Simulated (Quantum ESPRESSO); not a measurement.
# Band-structure run of TaN (part 1 of 3)

System: TaN (6 atoms in the cell).
Method: Kohn-Sham DFT of a periodic cell, r2SCAN, SG15 PBE 1.2, no spin polarisation (Quantum ESPRESSO 7.5).

The structure derives from an entry of the Crystallography Open Database.

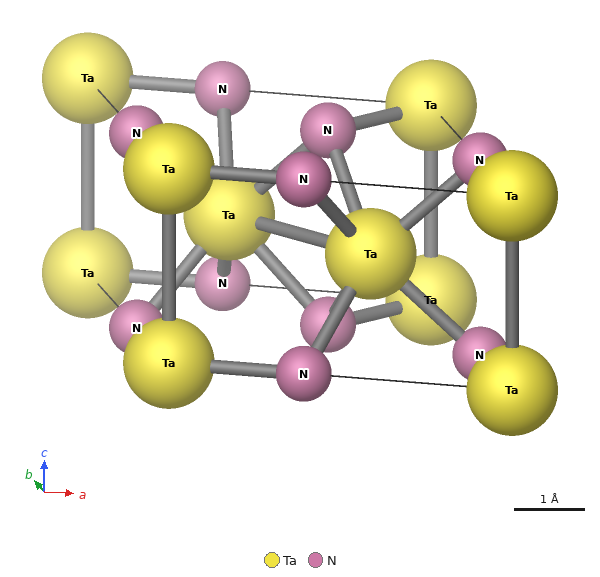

Fig. 1: The structure (ball-and-stick view of the cell of the calculation, seen at an oblique angle). An atom can appear more than once, as a periodic image.

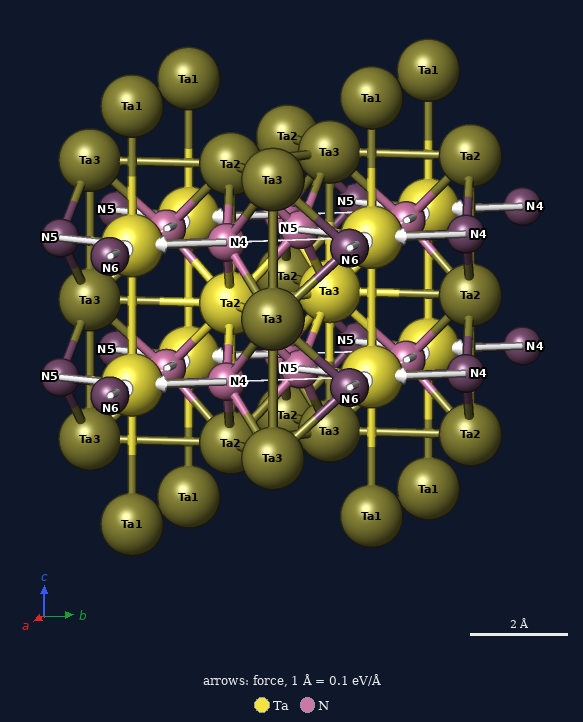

Fig. 2: Forces on the atoms as white arrows (ball-and-stick view of the cell of the calculation, seen slightly off an axis; neighbours outside the cell are drawn fainter; atoms are numbered from 1 in the order of the input). The largest act on all 3 N atoms (0.17 eV/Å). The geometry is not a stationary point of this energy.

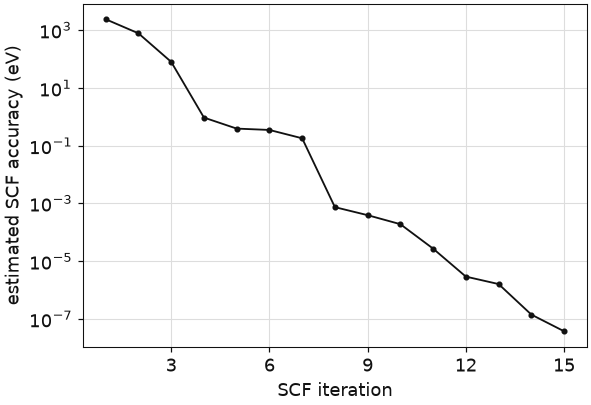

Fig. 3: Convergence of the self-consistent field: estimated SCF accuracy against the iteration. The field takes 15 iterations in all.

The input that produced these results follows, with the program's output.

**Input file**
```
&CONTROL
  calculation = 'scf'
  prefix = 'pwscf'
  outdir = './tmp'
  pseudo_dir = './pseudo'
  tprnfor = .true.
  tstress = .true.
  disk_io = 'low'
/
&SYSTEM
  ibrav = 0
  celldm(1) = 8
  nat = 6
  ntyp = 2
  ecutwfc = 88
  nbnd = 62
  input_dft = 'r2scan'
  occupations = 'smearing'
  smearing = 'fd'
  degauss = 0.00367493
  nosym = .true.
/
&ELECTRONS
  conv_thr = 1d-08
  electron_maxstep = 120
  mixing_beta = 0.5
/
ATOMIC_SPECIES
Ta   180.9479 Ta_ONCV_PBE-1.2.upf
N     14.0070 N_ONCV_PBE-1.2.upf
CELL_PARAMETERS alat
  1.2273771179444   0.0000000000000   0.0000000000000
 -0.6136885589722   1.0629397641721   0.0000000000000
  0.0000000000000   0.0000000000000   0.6876240935982
ATOMIC_POSITIONS crystal
Ta     0.0000000000    0.0000000000    0.0000000000
Ta     0.6666666667    0.3333333333    0.5000000000
Ta     0.3333333333    0.6666666667    0.5000000000
N      0.0000000000    0.3928500000    0.0000000000
N      0.6071500000    0.6071500000    0.0000000000
N      0.3928500000    0.0000000000    0.0000000000
K_POINTS automatic
4 4 6 0 0 0
```

**File bands.in**
```
&CONTROL
  calculation = 'bands'
  prefix = 'pwscf'
  outdir = './tmp'
  pseudo_dir = './pseudo'
  disk_io = 'low'
  verbosity = 'high'
/
&SYSTEM
  ibrav = 0
  celldm(1) = 8
  nat = 6
  ntyp = 2
  ecutwfc = 88
  nbnd = 62
  input_dft = 'r2scan'
  occupations = 'smearing'
  smearing = 'fd'
  degauss = 0.00367493
  nosym = .true.
/
&ELECTRONS
  conv_thr = 1d-08
  electron_maxstep = 120
  mixing_beta = 0.5
  diago_full_acc = .true.
  startingwfc = 'random'
/
ATOMIC_SPECIES
Ta   180.9479 Ta_ONCV_PBE-1.2.upf
N     14.0070 N_ONCV_PBE-1.2.upf
CELL_PARAMETERS alat
  1.2273771179444   0.0000000000000   0.0000000000000
 -0.6136885589722   1.0629397641721   0.0000000000000
  0.0000000000000   0.0000000000000   0.6876240935982
ATOMIC_POSITIONS crystal
Ta     0.0000000000    0.0000000000    0.0000000000
Ta     0.6666666667    0.3333333333    0.5000000000
Ta     0.3333333333    0.6666666667    0.5000000000
N      0.0000000000    0.3928500000    0.0000000000
N      0.6071500000    0.6071500000    0.0000000000
N      0.3928500000    0.0000000000    0.0000000000
K_POINTS crystal
60
 0.0000000000  0.0000000000  0.0000000000 1
 0.1000000000  0.0000000000  0.0000000000 1
 0.2000000000  0.0000000000  0.0000000000 1
 0.3000000000  0.0000000000  0.0000000000 1
 0.4000000000  0.0000000000  0.0000000000 1
 0.5000000000  0.0000000000  0.0000000000 1
 0.4166666667  0.1666666667  0.0000000000 1
 0.3333333333  0.3333333333  0.0000000000 1
 0.2777777778  0.2777777778  0.0000000000 1
 0.2222222222  0.2222222222  0.0000000000 1
 0.1666666667  0.1666666667  0.0000000000 1
 0.1111111111  0.1111111111  0.0000000000 1
 0.0555555556  0.0555555556  0.0000000000 1
 0.0000000000  0.0000000000  0.0000000000 1
 0.0000000000  0.0000000000  0.0555555556 1
 0.0000000000  0.0000000000  0.1111111111 1
 0.0000000000  0.0000000000  0.1666666667 1
 0.0000000000  0.0000000000  0.2222222222 1
 0.0000000000  0.0000000000  0.2777777778 1
 0.0000000000  0.0000000000  0.3333333333 1
 0.0000000000  0.0000000000  0.3888888889 1
 0.0000000000  0.0000000000  0.4444444444 1
 0.0000000000  0.0000000000  0.5000000000 1
 0.0833333333  0.0000000000  0.5000000000 1
 0.1666666667  0.0000000000  0.5000000000 1
 0.2500000000  0.0000000000  0.5000000000 1
 0.3333333333  0.0000000000  0.5000000000 1
 0.4166666667  0.0000000000  0.5000000000 1
 0.5000000000  0.0000000000  0.5000000000 1
 0.4444444444  0.1111111111  0.5000000000 1
 0.3888888889  0.2222222222  0.5000000000 1
 0.3333333333  0.3333333333  0.5000000000 1
 0.2857142857  0.2857142857  0.5000000000 1
 0.2380952381  0.2380952381  0.5000000000 1
 0.1904761905  0.1904761905  0.5000000000 1
 0.1428571429  0.1428571429  0.5000000000 1
 0.0952380952  0.0952380952  0.5000000000 1
 0.0476190476  0.0476190476  0.5000000000 1
 0.0000000000  0.0000000000  0.5000000000 1
 0.5000000000  0.0000000000  0.5000000000 1
 0.5000000000  0.0000000000  0.4444444444 1
 0.5000000000  0.0000000000  0.3888888889 1
 0.5000000000  0.0000000000  0.3333333333 1
 0.5000000000  0.0000000000  0.2777777778 1
 0.5000000000  0.0000000000  0.2222222222 1
 0.5000000000  0.0000000000  0.1666666667 1
 0.5000000000  0.0000000000  0.1111111111 1
 0.5000000000  0.0000000000  0.0555555556 1
 0.5000000000  0.0000000000  0.0000000000 1
 0.3333333333  0.3333333333  0.0000000000 1
 0.3333333333  0.3333333333  0.0500000000 1
 0.3333333333  0.3333333333  0.1000000000 1
 0.3333333333  0.3333333333  0.1500000000 1
 0.3333333333  0.3333333333  0.2000000000 1
 0.3333333333  0.3333333333  0.2500000000 1
 0.3333333333  0.3333333333  0.3000000000 1
 0.3333333333  0.3333333333  0.3500000000 1
 0.3333333333  0.3333333333  0.4000000000 1
 0.3333333333  0.3333333333  0.4500000000 1
 0.3333333333  0.3333333333  0.5000000000 1
```

Run as:
```bash
OMP_NUM_THREADS=1 mpirun -n 4 pw.x -nk 2 -in pw.in > pw.out
OMP_NUM_THREADS=1 mpirun -n 4 pw.x -nk 4 -in bands.in > bands.out
```

**Output**
```
This program is part of the open-source Quantum ESPRESSO suite
     for quantum simulation of materials; please cite
         "P. Giannozzi et al., J. Phys.:Condens. Matter 21 395502 (2009);
         "P. Giannozzi et al., J. Phys.:Condens. Matter 29 465901 (2017);
         "P. Giannozzi et al., J. Chem. Phys. 152 154105 (2020);
          URL
     in publications or presentations arising from this work. More details at

     IMPORTANT: XC functional enforced from input :
     Exchange-correlation= R2SCAN
                           (   0   0   0   0   0 497 498)
     Any further DFT definition will be discarded
     Please, verify this is what you really want

     K-points division:     npool     =       2
     Subspace diagonalization in iterative solution of the eigenvalue problem:
     a serial algorithm will be used

     --------------------
     sticks:   dense  smooth     PW     G-vecs:    dense   smooth      PW
     Min        1173    1173    345                25591    25591    4133
     Max        1174    1174    346                25592    25592    4134
     Sum        2347    2347    691                51183    51183    8267

     Using Slab Decomposition

     bravais-lattice index     =            0
     lattice parameter (alat)  =       8.0000  a.u.
     unit-cell volume          =     459.3119 (a.u.)^3
     number of atoms/cell      =            6
     number of atomic types    =            2
     number of electrons       =        96.00
     number of Kohn-Sham states=           62
     kinetic-energy cutoff     =      88.0000  Ry
     charge density cutoff     =     352.0000  Ry
     scf convergence threshold =      1.0E-08
     mixing beta               =       0.5000
     number of iterations used =            8  plain     mixing
     Exchange-correlation= R2SCAN
                           (   0   0   0   0   0 497 498)

     celldm(1)=   8.000000  celldm(2)=   0.000000  celldm(3)=   0.000000
     celldm(4)=   0.000000  celldm(5)=   0.000000  celldm(6)=   0.000000

     crystal axes: (cart. coord. in units of alat)
               a(1) = (   1.227377   0.000000   0.000000 )
               a(2) = (  -0.613689   1.062940   0.000000 )
               a(3) = (   0.000000   0.000000   0.687624 )

     reciprocal axes: (cart. coord. in units 2 pi/alat)
               b(1) = (  0.814746  0.470394 -0.000000 )
               b(2) = (  0.000000  0.940787  0.000000 )
               b(3) = (  0.000000 -0.000000  1.454283 )

     PseudoPot. # 1 for Ta read from file:
     Ta_ONCV_PBE-1.2.upf
     Pseudo is Norm-conserving, Zval = 27.0
     Generated using ONCVPSP code by D. R. Hamann
     Using radial grid of  602 points,  8 beta functions with:
                l(1) =   0
                l(2) =   0
                l(3) =   1
                l(4) =   1
                l(5) =   2
                l(6) =   2
                l(7) =   3
                l(8) =   3

     PseudoPot. # 2 for N  read from file:
     N_ONCV_PBE-1.2.upf
     Pseudo is Norm-conserving, Zval =  5.0
     Generated using ONCVPSP code by D. R. Hamann
     Using radial grid of  602 points,  4 beta functions with:
                l(1) =   0
                l(2) =   0
                l(3) =   1
                l(4) =   1

     atomic species   valence    mass     pseudopotential
     Ta               27.00   180.94790     Ta( 1.00)
     N                 5.00    14.00700     N ( 1.00)

     No symmetry found

   Cartesian axes

     site n.     atom                  positions (alat units)
         1        Ta     tau(   1) = (   0.0000000   0.0000000   0.0000000  )
         2        Ta     tau(   2) = (   0.6136886   0.3543133   0.3438120  )
         3        Ta     tau(   3) = (  -0.0000000   0.7086265   0.3438120  )
         4        N      tau(   4) = (  -0.2410876   0.4175759   0.0000000  )
         5        N      tau(   5) = (   0.3726010   0.6453639   0.0000000  )
         6        N      tau(   6) = (   0.4821751   0.0000000   0.0000000  )

     number of k points=    52  Fermi-Dirac smearing, width (Ry)=  0.0037
                       cart. coord. in units 2pi/alat
        k(    1) = (   0.0000000   0.0000000   0.0000000), wk =   0.0208333
        k(    2) = (   0.0000000   0.0000000   0.2423805), wk =   0.0416667
        k(    3) = (   0.0000000   0.0000000   0.4847610), wk =   0.0416667
        k(    4) = (   0.0000000   0.0000000  -0.7271415), wk =   0.0208333
        k(    5) = (   0.0000000   0.2351968   0.0000000), wk =   0.0416667
        k(    6) = (   0.0000000   0.2351968   0.2423805), wk =   0.0416667
        k(    7) = (   0.0000000   0.2351968   0.4847610), wk =   0.0416667
        k(    8) = (   0.0000000   0.2351968  -0.7271415), wk =   0.0416667
        k(    9) = (   0.0000000   0.2351968  -0.4847610), wk =   0.0416667
        k(   10) = (   0.0000000   0.2351968  -0.2423805), wk =   0.0416667
        k(   11) = (   0.0000000  -0.4703935   0.0000000), wk =   0.0208333
        k(   12) = (   0.0000000  -0.4703935   0.2423805), wk =   0.0416667
        k(   13) = (   0.0000000  -0.4703935   0.4847610), wk =   0.0416667
        k(   14) = (   0.0000000  -0.4703935  -0.7271415), wk =   0.0208333
        k(   15) = (   0.2036864   0.1175984   0.0000000), wk =   0.0416667
        k(   16) = (   0.2036864   0.1175984   0.2423805), wk =   0.0416667
        k(   17) = (   0.2036864   0.1175984   0.4847610), wk =   0.0416667
        k(   18) = (   0.2036864   0.1175984  -0.7271415), wk =   0.0416667
        k(   19) = (   0.2036864   0.1175984  -0.4847610), wk =   0.0416667
        k(   20) = (   0.2036864   0.1175984  -0.2423805), wk =   0.0416667
        k(   21) = (   0.2036864   0.3527952   0.0000000), wk =   0.0416667
        k(   22) = (   0.2036864   0.3527952   0.2423805), wk =   0.0416667
        k(   23) = (   0.2036864   0.3527952   0.4847610), wk =   0.0416667
        k(   24) = (   0.2036864   0.3527952  -0.7271415), wk =   0.0416667
        k(   25) = (   0.2036864   0.3527952  -0.4847610), wk =   0.0416667
        k(   26) = (   0.2036864   0.3527952  -0.2423805), wk =   0.0416667
        k(   27) = (   0.2036864  -0.3527952   0.0000000), wk =   0.0416667
        k(   28) = (   0.2036864  -0.3527952   0.2423805), wk =   0.0416667
        k(   29) = (   0.2036864  -0.3527952   0.4847610), wk =   0.0416667
        k(   30) = (   0.2036864  -0.3527952  -0.7271415), wk =   0.0416667
        k(   31) = (   0.2036864  -0.3527952  -0.4847610), wk =   0.0416667
        k(   32) = (   0.2036864  -0.3527952  -0.2423805), wk =   0.0416667
        k(   33) = (   0.2036864  -0.1175984   0.0000000), wk =   0.0416667
        k(   34) = (   0.2036864  -0.1175984   0.2423805), wk =   0.0416667
        k(   35) = (   0.2036864  -0.1175984   0.4847610), wk =   0.0416667
        k(   36) = (   0.2036864  -0.1175984  -0.7271415), wk =   0.0416667
        k(   37) = (   0.2036864  -0.1175984  -0.4847610), wk =   0.0416667
        k(   38) = (   0.2036864  -0.1175984  -0.2423805), wk =   0.0416667
        k(   39) = (  -0.4073728  -0.2351968   0.0000000), wk =   0.0208333
        k(   40) = (  -0.4073728  -0.2351968   0.2423805), wk =   0.0416667
        k(   41) = (  -0.4073728  -0.2351968   0.4847610), wk =   0.0416667
        k(   42) = (  -0.4073728  -0.2351968  -0.7271415), wk =   0.0208333
        k(   43) = (  -0.4073728   0.0000000   0.0000000), wk =   0.0416667
        k(   44) = (  -0.4073728   0.0000000   0.2423805), wk =   0.0416667
        k(   45) = (  -0.4073728   0.0000000   0.4847610), wk =   0.0416667
        k(   46) = (  -0.4073728   0.0000000  -0.7271415), wk =   0.0416667
        k(   47) = (  -0.4073728   0.0000000  -0.4847610), wk =   0.0416667
        k(   48) = (  -0.4073728   0.0000000  -0.2423805), wk =   0.0416667
        k(   49) = (  -0.4073728  -0.7055903   0.0000000), wk =   0.0208333
        k(   50) = (  -0.4073728  -0.7055903   0.2423805), wk =   0.0416667
        k(   51) = (  -0.4073728  -0.7055903   0.4847610), wk =   0.0416667
        k(   52) = (  -0.4073728  -0.7055903  -0.7271415), wk =   0.0208333

     Dense  grid:    51183 G-vectors     FFT dimensions: (  60,  60,  36)

     WARNING: libxc functional with ID  497 depends
      on external parameters: check the user_guide of
      QE if you need to modify them or to check their
      default values.

     WARNING: libxc functional with ID  498 depends
      on external parameters: check the user_guide of
      QE if you need to modify them or to check their
      default values.

     Initial potential from superposition of free atoms

     starting charge      95.7241, renormalised to      96.0000
     Starting wfcs are random

     Self-consistent Calculation

     iteration #  1     ecut=    88.00 Ry     beta= 0.50
     Davidson diagonalization with overlap
     ethr =  1.00E-02,  avg # of iterations = 11.0

     total energy              =   -1545.32162727 Ry
     estimated scf accuracy    <     176.59722649 Ry

     iteration #  2     ecut=    88.00 Ry     beta= 0.50
     Davidson diagonalization with overlap
     ethr =  1.00E-02,  avg # of iterations =  1.2

     total energy              =   -1546.12103258 Ry
     estimated scf accuracy    <      57.27904956 Ry

     iteration #  3     ecut=    88.00 Ry     beta= 0.50
     Davidson diagonalization with overlap
     ethr =  1.00E-02,  avg # of iterations =  2.0

     total energy              =   -1546.16733316 Ry
     estimated scf accuracy    <       5.85277578 Ry

     iteration #  4     ecut=    88.00 Ry     beta= 0.50
     Davidson diagonalization with overlap
     ethr =  6.10E-03,  avg # of iterations =  1.0

     total energy              =   -1546.46054949 Ry
     estimated scf accuracy    <       0.06934071 Ry

     iteration #  5     ecut=    88.00 Ry     beta= 0.50
     Davidson diagonalization with overlap
     ethr =  7.22E-05,  avg # of iterations =  3.1

     total energy              =   -1546.46855370 Ry
     estimated scf accuracy    <       0.02902686 Ry

     iteration #  6     ecut=    88.00 Ry     beta= 0.50
     Davidson diagonalization with overlap
     ethr =  3.02E-05,  avg # of iterations =  1.7

     total energy              =   -1546.46876068 Ry
     estimated scf accuracy    <       0.02595922 Ry

     iteration #  7     ecut=    88.00 Ry     beta= 0.50
     Davidson diagonalization with overlap
     ethr =  2.70E-05,  avg # of iterations =  1.0

     total energy              =   -1546.46833138 Ry
     estimated scf accuracy    <       0.01339721 Ry

     iteration #  8     ecut=    88.00 Ry     beta= 0.50
     Davidson diagonalization with overlap
     ethr =  1.40E-05,  avg # of iterations =  1.2

     total energy              =   -1546.46857456 Ry
     estimated scf accuracy    <       0.00005429 Ry

     iteration #  9     ecut=    88.00 Ry     beta= 0.50
     Davidson diagonalization with overlap
     ethr =  5.65E-08,  avg # of iterations =  4.5

     total energy              =   -1546.46857913 Ry
     estimated scf accuracy    <       0.00002871 Ry

     iteration # 10     ecut=    88.00 Ry     beta= 0.50
     Davidson diagonalization with overlap
     ethr =  2.99E-08,  avg # of iterations =  1.1

     total energy              =   -1546.46857911 Ry
     estimated scf accuracy    <       0.00001365 Ry

     iteration # 11     ecut=    88.00 Ry     beta= 0.50
     Davidson diagonalization with overlap
     ethr =  1.42E-08,  avg # of iterations =  1.1

     total energy              =   -1546.46857923 Ry
     estimated scf accuracy    <       0.00000200 Ry

     iteration # 12     ecut=    88.00 Ry     beta= 0.50
     Davidson diagonalization with overlap
     ethr =  2.09E-09,  avg # of iterations =  1.0

     total energy              =   -1546.46857925 Ry
     estimated scf accuracy    <       0.00000021 Ry

     iteration # 13     ecut=    88.00 Ry     beta= 0.50
     Davidson diagonalization with overlap
     ethr =  2.23E-10,  avg # of iterations =  1.1

     total energy              =   -1546.46857926 Ry
     estimated scf accuracy    <       0.00000012 Ry

     iteration # 14     ecut=    88.00 Ry     beta= 0.50
     Davidson diagonalization with overlap
     ethr =  1.25E-10,  avg # of iterations =  1.0
```

Time and hardware: the r2SCAN band structure behind this (6 atoms in its input) took 8.4 min of wall time on 4 MPI ranks of AMD EPYC 7R43 (Zen 3). The host was shared with other jobs, which can slow a run.
